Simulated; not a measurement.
Take the following structure.

```xyz
4
Lattice="4.3205 0.0000 0.0000 -2.1603 3.7417 0.0000 0.0000 0.0000 7.1330" Properties=species:S:1:pos:R:3 pbc="T T T"
Ga    2.1603    1.2472    3.5714
Ga    0.0000    2.4945    0.0049
Sb    2.1603    1.2472    6.2358
Sb    0.0000    2.4945    2.6693
```

Question: Say what kind of structure these coordinates give.

Answer: The compound is GaSb. The atoms follow space group P6_3mc (No. 186); the Bravais lattice is primitive hexagonal. It belongs to the family called wurtzite. It has 4 atoms to the cell (2 Ga, 2 Sb). Each Ga atom is coordinated by four Sb in a tetrahedral arrangement at 2.65 to 2.66 Å. Sb is linked to four Ga in a tetrahedral arrangement at 2.65 to 2.66 Å. The bonds build a three-dimensional framework.

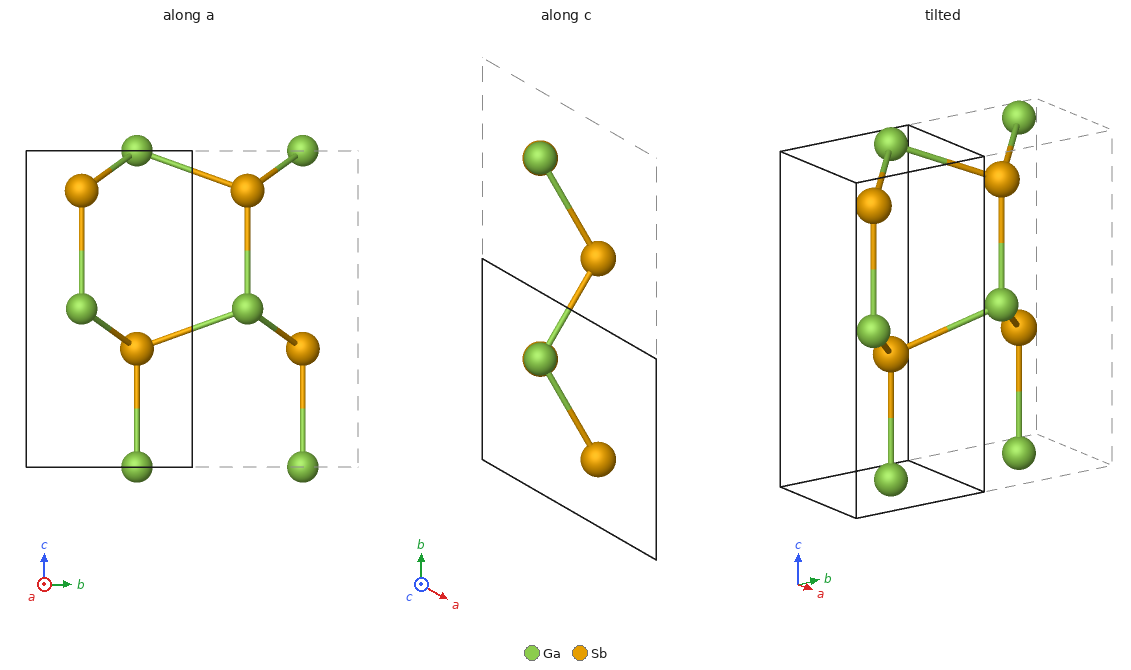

This ball-and-stick model is shown along the a axis, along the c axis and slightly off an axis. The drawing covers 1×2×1 cells, and the solid lines enclose one conventional unit cell. Colours: gallium green, antimony orange.

The initial geometry was a structure listed in the Materials Project. Earlier steps of the study, as a rule a relaxation of our own, may have changed the cell and positions, so they can lie some per cent off the listed ones. A calculation with the program used it as input.

Run time: a run of the PBEsol single point behind this (4 atoms in its input) took 2.6 s (wall time) on 4 threads of Arm Neoverse V1, with a peak memory of 0.41 GiB. Launch command: `dft run input.yaml --threads 4 --pin off --max-ram 11264MiB --backend cpu --events-out ev --progress --plain --runs-dir out`. The host was shared, and the program was a development build.
